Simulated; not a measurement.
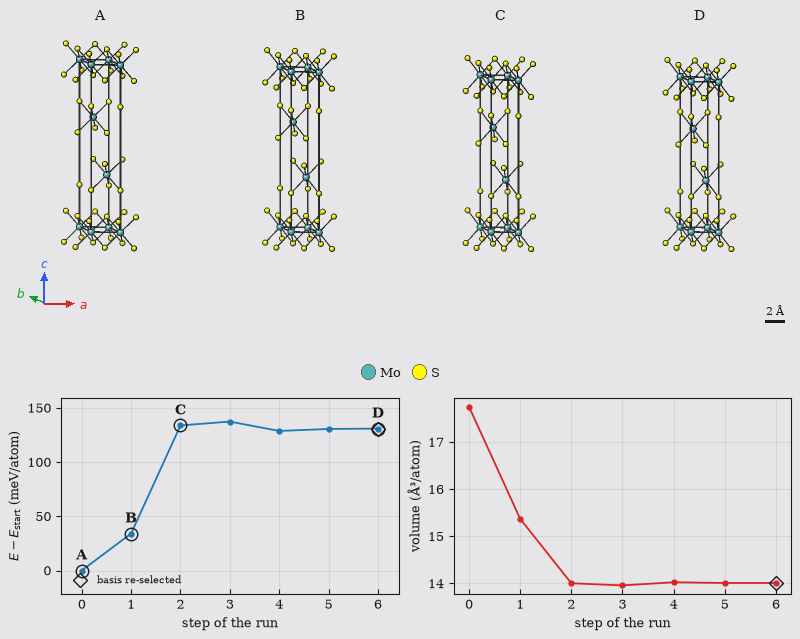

Frames of a relaxation of a crystal of MoS2 (set up in R-3m), marked on the history of the run. A ball-and-stick model of the conventional cell (3 times the calculation's cell), seen slightly off an axis. Lengths and directions refer to the drawn axes.

The run lets cell and atoms move.

These are results of Kohn-Sham DFT of a periodic cell, PBEsol, built-in PAW, not measurements.

Input
```yaml
crystal:
  lattice:
    - [1.5855, 0.9153888518, 6.1149966667]
    - [-1.5855, 0.9153888518, 6.1149966667]
    - [0.0, -1.8307777036, 6.1149966667]
  atoms:
    - { symbol: Mo, position: [0.0, 0.0, 0.0] }
    - { symbol: S, position: [0.25, 0.25, 0.25] }
    - { symbol: S, position: [0.75, 0.75, 0.75] }
hamiltonian:
  xc: pbesol
  pseudopotentials: { kind: paw }
kpoints:
  mp_grid: { grid: [10, 10, 10] }
scf:
  occupations: { method: fermi_dirac, width: 0.05 }
output:
  forces: true
  stress: true
  eigenvalues: true
relax:
  f_tol: 0.01
  max_steps: 40
  cell: { stress_tol: 0.05, p_target: 20.0 }
```

Command:
```bash
dft run input.yaml --threads 2 --pin off --max-ram 5632MiB --backend cpu --events-out ev --progress --plain --runs-dir out
```

### What happens along the run?

The energy rises by 131 meV per atom in 5 accepted moves (6 points after the start). With the target pressure of 20 GPa, the enthalpy E + pV changes by −336 meV per atom. Largest force component: 0.76 eV/Å at the start, 0.00025 eV/Å at the end. The pressure goes from 2.86 to 20.00 GPa. The SCF was repeated once at an unchanged geometry on a basis and grid sized afresh for the cell, which shifted the energy by 0.3 meV per atom at most. The largest moves relative to the cell, 0.25 Å, are those of S atoms. Mo stays in place. The drawn cell changes as follows: a = b 3.171 → 2.972 Å (−6.3 %), c 18.345 → 16.480 Å (−10.2 %); the volume changes by −21.1 %. Among the contacts that change: S–S 3.564 → 2.821 Å, Mo–Mo 3.171 → 2.972 Å, Mo–S 2.385 → 2.365 Å. Bond angles that change, for instance: Mo–S–Mo 83.3° → 77.9°, S–Mo–S 96.7° → 102.1°, S–Mo–S 83.3° → 77.9°. The space group stays R-3m (No. 166). Cost: 38 s on 2 threads of Intel(R) Xeon(R) Processor @ 2.50GHz (Skylake/Cascade Lake), on a shared host, peak memory 0.45 GiB. Energy changes below include the shifts from bases selected anew. From step 0 to 1: S atoms move most (0.14 Å), volume −13.4 %, energy +34.1 meV per atom. From step 1 to 2: S atoms move most (0.11 Å), volume −8.9 %, energy +99.7 meV per atom. From step 2 to 6: energy −2.9 meV per atom.

```json
{"step": "0", "E − E(0), meV/atom": "0.00", "largest force component, eV/Å": "0.7587", "pressure, GPa": "2.86", "volume, Å³/atom": "17.750", "note": ""}
{"step": "1", "E − E(0), meV/atom": "34.10", "largest force component, eV/Å": "0.7427", "pressure, GPa": "12.96", "volume, Å³/atom": "15.371", "note": ""}
{"step": "2", "E − E(0), meV/atom": "133.78", "largest force component, eV/Å": "0.1467", "pressure, GPa": "21.18", "volume, Å³/atom": "14.004", "note": ""}
{"step": "3", "E − E(0), meV/atom": "137.35", "largest force component, eV/Å": "0.0442", "pressure, GPa": "20.34", "volume, Å³/atom": "13.958", "note": ""}
{"step": "4", "E − E(0), meV/atom": "128.71", "largest force component, eV/Å": "0.0047", "pressure, GPa": "19.86", "volume, Å³/atom": "14.024", "note": ""}
{"step": "5", "E − E(0), meV/atom": "130.54", "largest force component, eV/Å": "0.0006", "pressure, GPa": "20.00", "volume, Å³/atom": "14.009", "note": ""}
{"step": "6", "E − E(0), meV/atom": "130.87", "largest force component, eV/Å": "0.0003", "pressure, GPa": "20.00", "volume, Å³/atom": "14.009", "note": "same geometry, new basis"}
```

Limits of the set-up: without a dispersion correction the spacing of layers or molecules that only dispersion holds together is unreliable.
